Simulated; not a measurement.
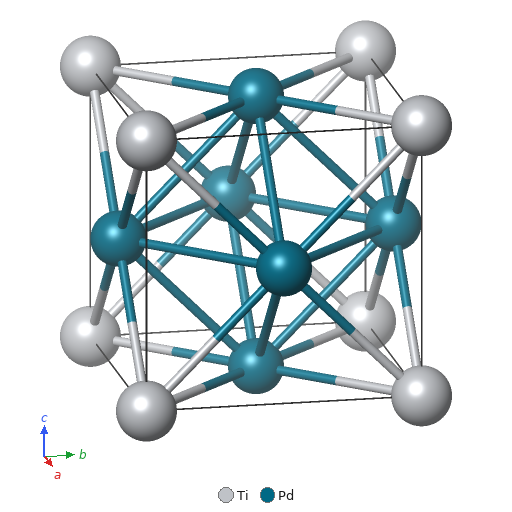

System: TiPd₃, space group Pm-3m (No. 221). The picture shows the cell.

Starting cell:
```
CELL_PARAMETERS angstrom
3.83402 0.00000 0.00000
0.00000 3.83402 0.00000
0.00000 0.00000 3.83402
ATOMIC_POSITIONS crystal
Ti 0.00000 0.00000 0.00000
Pd 0.00000 0.50000 0.50000
Pd 0.50000 0.00000 0.50000
Pd 0.50000 0.50000 0.00000
```

How it was computed, with an electronic-structure code: mode Grüneisen parameters, minus d ln(frequency) over d ln(volume), from cells at 0.98 and 1.02 times the rest volume with shape and atoms relaxed, modes matched by rank; plane waves with PAW datasets, Γ-centred k mesh. Level: LDA, no spin polarisation.

wave cutoff 420 eV; k mesh 12×12×12; occupations Fermi–Dirac; smearing width 0.15 eV; phonon method linear response; q mesh 1×1×1.

Describe the result: the mode Grüneisen parameters against frequency.

They run from 2.37 to 3.60; none is negative, so every mode shown stiffens under compression.

| at | frequency (cm⁻¹) | γ |
| --- | --- | --- |
| (0 0 0) | 145.5 | 2.37 |
| (0 0 0) | 145.5 | 2.37 |
| (0 0 0) | 145.5 | 2.37 |
| (0 0 0) | 157.8 | 3.60 |
| (0 0 0) | 157.8 | 3.60 |
| (0 0 0) | 157.8 | 3.60 |
| (0 0 0) | 225.2 | 2.39 |
| (0 0 0) | 225.2 | 2.39 |
| (0 0 0) | 225.2 | 2.39 |

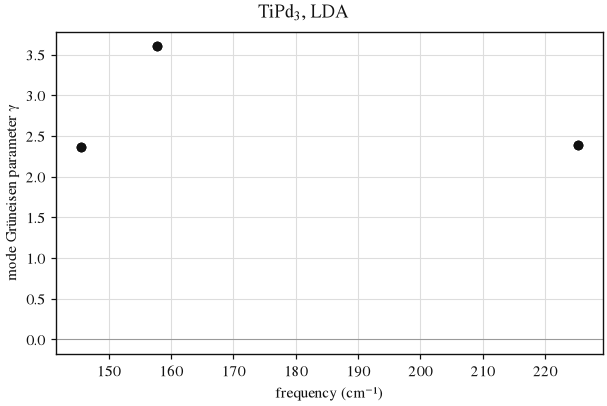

Keep in mind: metal sensitive to the k mesh.

Wall-clock times: LDA single point (2 runs, 4 atoms), 8.1 to 8.3 s each; LDA cell relaxation (4 atoms), 31 s; LDA phonon run (3 runs), 6 to 9.6 min each. They ran on one thread of Arm Neoverse V2. Launch command: `dft run input.yaml --threads 1 --pin off --max-ram 3072MiB --backend cpu --events-out ev --progress --plain --runs-dir out`. Each time covers all that its run computed. The hosts were shared, so the times are rough. The program was a development build.
